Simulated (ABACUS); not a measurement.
Geometry relaxation, with input and output: TlBr (part 2 of 2)

Continued. System: TlBr (Pm-3m, 2 atoms in the cell). Method: Kohn-Sham DFT of a periodic cell, PBE, unnamed-code NC PBE, no spin polarisation (ABACUS 3.10.1); cutoff 1360.57 eV, 6×6×6 k-mesh, fermi-dirac of 0.05 eV. The structure derives from an entry of the Crystallography Open Database.

Geometry of the input (Å; fractional positions):
```
3.9800  0.0000  0.0000
0.0000  3.9800  0.0000
0.0000  0.0000  3.9800
Tl 0.0000  0.0000  0.0000
Br 0.5000  0.5000  0.5000
```

**Output, continued**
```
----------------------------------------------------------

 LCAO ALGORITHM --------------- ION=   1  ELEC=   4--------------------------------

 Density error is 0.000542917930686
----------------------------------------------------------
     Energy           Rydberg                 eV
----------------------------------------------------------
 E_KohnSham     -185.9318090425      -2529.7320424265
 E_Harris       -185.9273246333      -2529.6710289092
 E_Fermi        0.4426549500         6.0226295678
----------------------------------------------------------

 LCAO ALGORITHM --------------- ION=   1  ELEC=   5--------------------------------

 Density error is 0.00020686375312
----------------------------------------------------------
     Energy           Rydberg                 eV
----------------------------------------------------------
 E_KohnSham     -185.9318099946      -2529.7320553800
 E_Harris       -185.9334988779      -2529.7550338162
 E_Fermi        0.4459750613         6.0678019999
----------------------------------------------------------

 LCAO ALGORITHM --------------- ION=   1  ELEC=   6--------------------------------

 Density error is 1.03691502563e-05
----------------------------------------------------------
     Energy           Rydberg                 eV
----------------------------------------------------------
 E_KohnSham     -185.9318102095      -2529.7320583033
 E_Harris       -185.9317377317      -2529.7310721932
 E_Fermi        0.4461853671         6.0706633566
----------------------------------------------------------

 LCAO ALGORITHM --------------- ION=   1  ELEC=   7--------------------------------

 Density error is 6.82282928519e-07
----------------------------------------------------------
     Energy           Rydberg                 eV
----------------------------------------------------------
 E_KohnSham     -185.9318102096      -2529.7320583045
 E_Harris       -185.9318165196      -2529.7321441572
 E_Fermi        0.4461842857         6.0706486438
----------------------------------------------------------

 LCAO ALGORITHM --------------- ION=   1  ELEC=   8--------------------------------

 Density error is 1.46818419258e-07
----------------------------------------------------------
     Energy           Rydberg                 eV
----------------------------------------------------------
 E_KohnSham     -185.9318102096      -2529.7320583045
 E_Harris       -185.9318087436      -2529.7320383586
 E_Fermi        0.4461851503         6.0706604076
----------------------------------------------------------

 LCAO ALGORITHM --------------- ION=   1  ELEC=   9--------------------------------

 Density error is 2.34224957997e-09
----------------------------------------------------------
     Energy           Rydberg                 eV
----------------------------------------------------------
 E_KohnSham     -185.9318102096      -2529.7320583045
 E_KS(sigma->0) -185.9318102095      -2529.7320583044
 E_Harris       -185.9318101850      -2529.7320579702
 E_band         -3.1285280062        -42.5658072374
 E_one_elec     -31.3974843285       -427.1846897332
 E_Hartree      28.6193050614        389.3856216348
 E_xc           -82.2763845740       -1119.4276410454
 E_Ewald        -100.8772463684      -1372.5053491606
 E_entropy(-TS) -0.0000000000        -0.0000000002
 E_descf        0.0000000000         0.0000000000
 E_exx          0.0000000000         0.0000000000
 E_Fermi        0.4461850057         6.0706584396
----------------------------------------------------------

 charge density convergence is achieved
 final etot is -2529.7320583 eV
 EFERMI = 6.0706584396 eV

 STATE ENERGY(eV) AND OCCUPATIONS    NSPIN == 1
 1/20 kpoint (Cartesian) = 0.0000 0.0000 0.0000 (1797 pws)
       1       -8.54342     0.00925926
       2       -5.04784     0.00925926
       3       -5.04784     0.00925926
       4       -4.88221     0.00925926
       5       -4.88221     0.00925926
       6       -4.88221     0.00925926
       7       0.435096     0.00925926
       8        3.83809     0.00925926
       9        3.83809     0.00925926
      10        3.83809     0.00925926
      11        12.1457    1.58342e-55
      12        12.1457    1.58342e-55
      13        12.1925    6.21086e-56
      14        12.1925    6.21086e-56

 2/20 kpoint (Cartesian) = 0.041560 0.0000 0.0000 (1829 pws)
       1       -8.49171      0.0555556
       2       -5.04550      0.0555556
       3       -5.01682      0.0555556
       4       -4.89618      0.0555556
       5       -4.89618      0.0555556
       6       -4.88097      0.0555556
       7       0.230557      0.0555556
       8        3.94699      0.0555556
       9        3.94699      0.0555556
      10        3.98341      0.0555556
      11        10.2605    2.25082e-38
      12        11.8431    4.03827e-52
      13        11.8431    4.03827e-52
      14        12.3297    2.39301e-56

 3/20 kpoint (Cartesian) = 0.083119 0.0000 0.0000 (1836 pws)
       1       -8.38248      0.0555556
       2       -5.04083      0.0555556
       3       -4.95654      0.0555556
       4       -4.92384      0.0555556
       5       -4.92384      0.0555556
       6       -4.87854      0.0555556
       7      -0.171602      0.0555556
       8        4.18353      0.0555556
       9        4.18353      0.0555556
      10        4.50147      0.0555556
      11        8.16226    3.77841e-20
      12        11.1536    3.93329e-46
      13        11.1536    3.93329e-46
      14        12.8282    1.12151e-60

 4/20 kpoint (Cartesian) = 0.12468 0.0000 0.0000 (1844 pws)
       1       -8.32034      0.0277778
       2       -5.03850      0.0277778
       3       -4.93752      0.0277778
       4       -4.93752      0.0277778
       5       -4.92756      0.0277778
       6       -4.87734      0.0277778
       7      -0.368695      0.0277778
       8        4.31301      0.0277778
       9        4.31301      0.0277778
      10        5.05866      0.0277778
      11        7.02828    1.33626e-10
      12        10.8141    1.74858e-43
      13        10.8141    1.74858e-43
      14        13.2389    1.51688e-64

 5/20 kpoint (Cartesian) = 0.041560 0.041560 0.0000 (1833 pws)
       1       -8.44626       0.111111
       2       -5.02941       0.111111
       3       -4.99859       0.111111
       4       -4.90458       0.111111
       5       -4.89638       0.111111
       6       -4.89221       0.111111
       7       0.177618       0.111111
       8        3.39406       0.111111
       9        4.03736       0.111111
      10        4.54606       0.111111
      11        9.72288    2.10367e-33
      12        10.8631    2.62317e-43
      13        11.6903    1.71543e-50
      14        13.0817    1.40700e-62

 6/20 kpoint (Cartesian) = 0.083119 0.041560 0.0000 (1831 pws)
       1       -8.35100       0.222222
       2       -5.02000       0.222222
       3       -4.94084       0.222222
       4       -4.92081       0.222222
       5       -4.91956       0.222222
       6       -4.89040       0.222222
       7    -0.00647201       0.222222
       8        3.33695       0.222222
       9        4.22998       0.222222
      10        4.74718       0.222222
      11        8.33448    4.82453e-21
      12        10.5744    1.68946e-40
      13        11.3089    7.04370e-47
      14        13.5306    3.55078e-66

[... levels at 14 further k points ...]

 correction force for each atom along direction 1 is 1.08511e-14
 correction force for each atom along direction 2 is -2.21988e-15
 correction force for each atom along direction 3 is -8.16703e-15
------------------------------------------------------------------------------------------
 TOTAL-FORCE (eV/Angstrom)
------------------------------------------------------------------------------------------
                       Tl1         0.0000000000         0.0000000000         0.0000000000
                       Br1         0.0000000000         0.0000000000         0.0000000000
------------------------------------------------------------------------------------------

----------------------------------------------------------------
 TOTAL-STRESS (KBAR)
----------------------------------------------------------------
         0.2771488207        -0.0000000000         0.0000000000
        -0.0000000000         0.2771488207        -0.0000000000
        -0.0000000000        -0.0000000000         0.2771488207
----------------------------------------------------------------
 TOTAL-PRESSURE: 0.277149 KBAR

 --------------------------------------------
 !FINAL_ETOT_IS -2529.7320583044747764 eV
 --------------------------------------------
```

**File opt.log**
```
      Step          Energy          fmax
BFGS:    0    -2529.729396        0.114140
BFGS:    1    -2529.729922        0.101867
BFGS:    2    -2529.732058        0.005578
```

**Standard output**
```
ABACUS v3.10.1

               Atomic-orbital Based Ab-initio Computation at UStc

%%%%%%%%%%%%%%%%%%%%%%%%%%%%%%%%%%%%%%%%%%%%%%%%%%%%%%%%%%%%%%%%%%%%%%%%%%%%%%%%%%%%%%%%%%%%%%%%%%%%%%%%%
 Warning: the number of valence electrons in pseudopotential > 3 for Tl: [Xe] 4f14 5d10 6s2 6p1
 Pseudopotentials with additional electrons can yield (more) accurate outcomes, but may be less efficient.
 If you're confident that your chosen pseudopotential is appropriate, you can safely ignore this warning.
%%%%%%%%%%%%%%%%%%%%%%%%%%%%%%%%%%%%%%%%%%%%%%%%%%%%%%%%%%%%%%%%%%%%%%%%%%%%%%%%%%%%%%%%%%%%%%%%%%%%%%%%%

 UNIFORM GRID DIM        : 50 * 50 * 50
 UNIFORM GRID DIM(BIG)   : 10 * 10 * 10
 ---------------------------------------------------------
 Self-consistent calculations for electrons
 ---------------------------------------------------------
 SPIN    KPOINTS         PROCESSORS  THREADS     NBASE
 1       20              4           4           63
 ---------------------------------------------------------
 Use Systematically Improvable Atomic bases
 ---------------------------------------------------------
 ELEMENT ORBITALS        NBASE       NATOM       XC
 Tl      3s3p3d1f-8au    34          1
 Br      3s3p2d1f-7au    29          1
 ---------------------------------------------------------
 Initial plane wave basis and FFT box
 ---------------------------------------------------------
 -------------------------------------------
 SELF-CONSISTENT :
 -------------------------------------------
 START CHARGE      : atomic
 ITER       ETOT/eV          EDIFF/eV         DRHO
 GE1     -2.52950754e+03   0.00000000e+00   4.8453e-02
 GE2     -2.52972463e+03  -2.17088871e-01   1.9470e-02
 GE3     -2.52973181e+03  -7.18291702e-03   8.5059e-03
 GE4     -2.52973204e+03  -2.33184152e-04   5.4292e-04
 GE5     -2.52973206e+03  -1.29535533e-05   2.0686e-04
 GE6     -2.52973206e+03  -2.92332329e-06   1.0369e-05
 GE7     -2.52973206e+03  -1.12838242e-09   6.8228e-07
 GE8     -2.52973206e+03  -3.98298111e-11   1.4682e-07
 GE9     -2.52973206e+03   3.13224728e-11   2.3422e-09
----------------------------------------------------------------
 TOTAL-STRESS (KBAR)
----------------------------------------------------------------
         0.2771488207        -0.0000000000         0.0000000000
        -0.0000000000         0.2771488207        -0.0000000000
        -0.0000000000        -0.0000000000         0.2771488207
----------------------------------------------------------------
 TOTAL-PRESSURE: 0.277149 KBAR
```

**File mulliken.txt**
```
 0
CALCULATE THE MULLIkEN ANALYSIS FOR EACH ATOM
 Total charge:	20
Decomposed Mulliken populations
0                             Zeta of Tl              Spin 1
s                                      0              1.9564
s                                      1              0.0960
s                                      2              0.0095
SUM OVER M+Zeta                                       2.0619

pz                                     0              0.1203
px                                     0              0.4880
py                                     0              0.3488
SUM OVER M                                            0.9570
pz                                     1              0.0137
px                                     1              0.0113
py                                     1              0.0254
SUM OVER M                                            0.0503
pz                                     2              0.0004
px                                     2             -0.0134
py                                     2             -0.0028
SUM OVER M                                           -0.0157
SUM OVER M+Zeta                                       0.9916

dz^2                                   0              1.9968
dxz                                    0              1.9990
dyz                                    0              1.9990
dx^2-y^2                               0              1.9976
dxy                                    0              1.9980
SUM OVER M                                            9.9905
dz^2                                   1              0.0005
dxz                                    1              0.0006
dyz                                    1             -0.0087
dx^2-y^2                               1             -0.0330
dxy                                    1              0.0132
SUM OVER M                                           -0.0275
dz^2                                   2             -0.0061
dxz                                    2             -0.0122
dyz                                    2             -0.0149
dx^2-y^2                               2             -0.0444
dxy                                    2             -0.0091
SUM OVER M                                           -0.0866
SUM OVER M+Zeta                                       9.8764

fz^3                                   0              0.0021
fxz^2                                  0              0.0048
fyz^2                                  0              0.0043
fzx^2-zy^2                             0              0.0005
fxyz                                   0              0.0049
fx^3-3*xy^2                            0              0.0015
f3yx^2-y^3                             0              0.0012
SUM OVER M                                            0.0193
SUM OVER M+Zeta                                       0.0193

SUM OVER M+Zeta+L                                    12.9492

Total Charge on atom:                 Tl             12.9492


1                             Zeta of Br              Spin 1
s                                      0              1.9531
s                                      1             -0.0244
s                                      2             -0.0279
SUM OVER M+Zeta                                       1.9008

pz                                     0              1.8638
px                                     0              1.6397
py                                     0              1.6826
SUM OVER M                                            5.1861
pz                                     1             -0.0063
px                                     1             -0.0307
py                                     1             -0.0167
SUM OVER M                                           -0.0537
pz                                     2             -0.0019
px                                     2             -0.0210
py                                     2             -0.0119
SUM OVER M                                           -0.0347
SUM OVER M+Zeta                                       5.0977

dz^2                                   0              0.0082
dxz                                    0              0.0000
dyz                                    0             -0.0032
dx^2-y^2                               0              0.0142
dxy                                    0              0.0176
SUM OVER M                                            0.0368
dz^2                                   1              0.0063
dxz                                    1             -0.0106
dyz                                    1             -0.0140
dx^2-y^2                               1              0.0198
dxy                                    1             -0.0041
SUM OVER M                                           -0.0026
SUM OVER M+Zeta                                       0.0341

fz^3                                   0              0.0013
fxz^2                                  0              0.0014
fyz^2                                  0             -0.0000
fzx^2-zy^2                             0              0.0001
fxyz                                   0              0.0063
fx^3-3*xy^2                            0              0.0065
f3yx^2-y^3                             0              0.0024
SUM OVER M                                            0.0182
SUM OVER M+Zeta                                       0.0182

SUM OVER M+Zeta+L                                     7.0508

Total Charge on atom:                 Br              7.0508
```

**Trajectory as extended XYZ (Å, eV, eV/Å), 3 frames, from step=0 to step=2**
```
2
Lattice="3.9800 0.0000 0.0000 0.0000 3.9800 0.0000 0.0000 0.0000 3.9800" Properties=species:S:1:pos:R:3:forces:R:3 step=0 energy=-2529.72940 pressure_GPa=0.58
Tl    0.0000    0.0000    0.0000    0.0000   0.0000   0.0000
Br    1.9900    1.9900    1.9900    0.0000   0.0000   0.0000
2
Lattice="3.9832 0.0000 0.0000 0.0000 3.9832 0.0000 0.0000 0.0000 3.9832" Properties=species:S:1:pos:R:3:forces:R:3 step=1 energy=-2529.72992 pressure_GPa=0.52
Tl    0.0000    0.0000    0.0000    0.0000   0.0000   0.0000
Br    1.9916    1.9916    1.9916    0.0000   0.0000   0.0000
2
Lattice="4.0103 0.0000 0.0000 0.0000 4.0103 0.0000 0.0000 0.0000 4.0103" Properties=species:S:1:pos:R:3:forces:R:3 step=2 energy=-2529.73206 pressure_GPa=0.03
Tl    0.0000    0.0000    0.0000    0.0000   0.0000   0.0000
Br    2.0051    2.0051    2.0051    0.0000   0.0000   0.0000
```

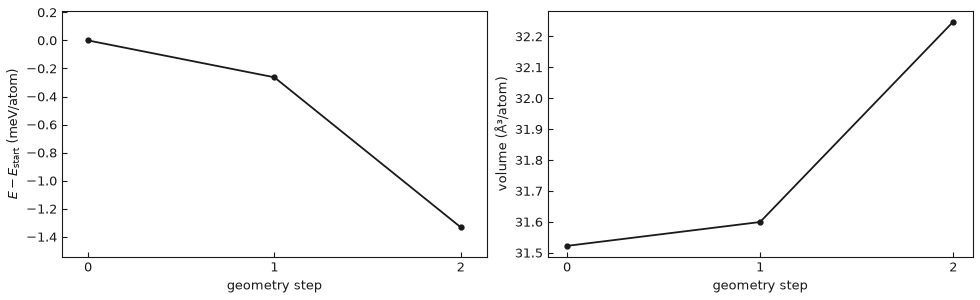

Progress of the relaxation, step by step (steps are counted from 0).

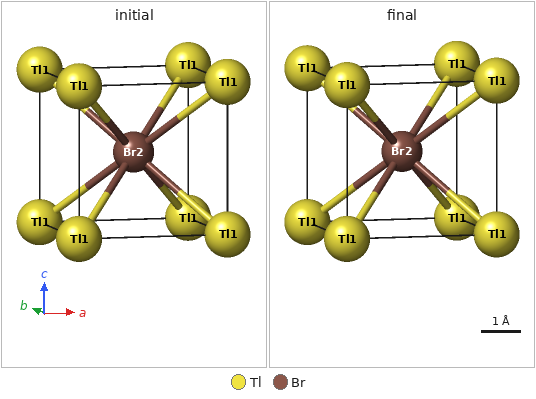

Before (left) and after (right) the relaxation, at one scale (ball-and-stick view of the cell of the calculation, seen slightly off an axis). The energy falls by 1.3 meV per atom in 2 geometry steps. All forces vanish by symmetry, so only the cell relaxes. Pressure: 0.58 GPa at the start and 0.03 GPa at the end. The atoms keep their places relative to the cell (all moves are under 0.005 Å). The volume changes by +2.3 %, with a = b = c 3.980 → 4.010 Å (+0.8 %). Among the contacts that change: Tl1–Br2 3.447 → 3.473 Å. The space group stays Pm-3m (No. 221). (Atoms are counted from 1 in the order of the input.)
